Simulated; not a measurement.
Consider MoPt.

```
Mo Pt
1.0
     4.50160    0.00000    0.00000
     0.00000    2.74914    0.00000
     0.00000    0.00000    4.96964
Mo Pt
2 2
Direct
  0.25000 0.00000 0.16307
  0.75000 0.00000 0.83693
  0.25000 0.50000 0.66454
  0.75000 0.50000 0.33546
```

Space group Pmma; a structure from a database of computed crystals, not necessarily the ambient phase.

Theory: DFT PBE, spin-orbit coupling, plane waves, PAW.

**Predict the valence pseudo-density and electron localisation function between the atoms.**

Mo–Mo (2.75 Å): the density is about 0.38 e/Å³ at the midpoint; the ELF is about 0.35 at the midpoint.
Pt–Pt (2.75 Å): ρ at the midpoint is about 0.41 e/Å³; the ELF is about 0.35 at the midpoint (no localised pair shows between them).
Mo–Pt (2.85 Å): ρ at the midpoint is about 0.32 e/Å³; the ELF is about 0.30 at the midpoint.

**Does the calculation make it a metal, or give it a gap?**

It has no gap at the Fermi level at this level of theory.

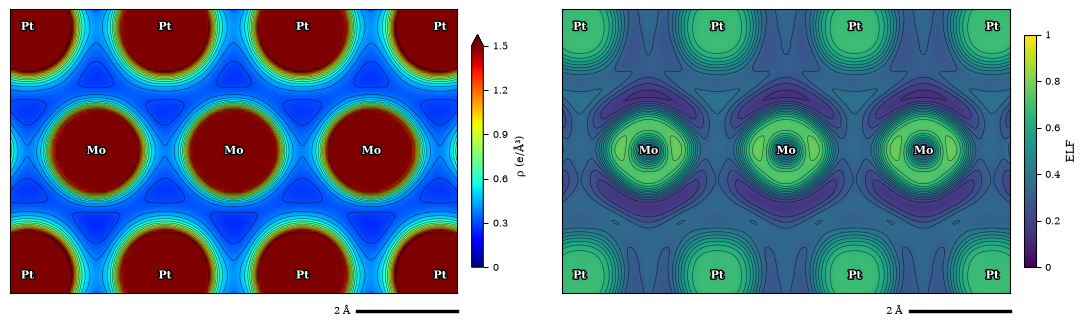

Computed valence pseudo-density and electron localisation function on the (100) plane of the conventional cell, in this order. 

In a PAW calculation such maps are meaningful between the atoms, not at the nuclei.

The PBE single point with spin-orbit coupling behind this (4 atoms in its input) took 2.9 min of wall time on one thread of Intel Xeon 6975P-C (Granite Rapids). Command: `dft run input.yaml --threads 1 --pin off --max-ram 2560MiB --backend cpu --events-out ev --progress --plain --runs-dir out`. The host was shared, and the program was a development build.
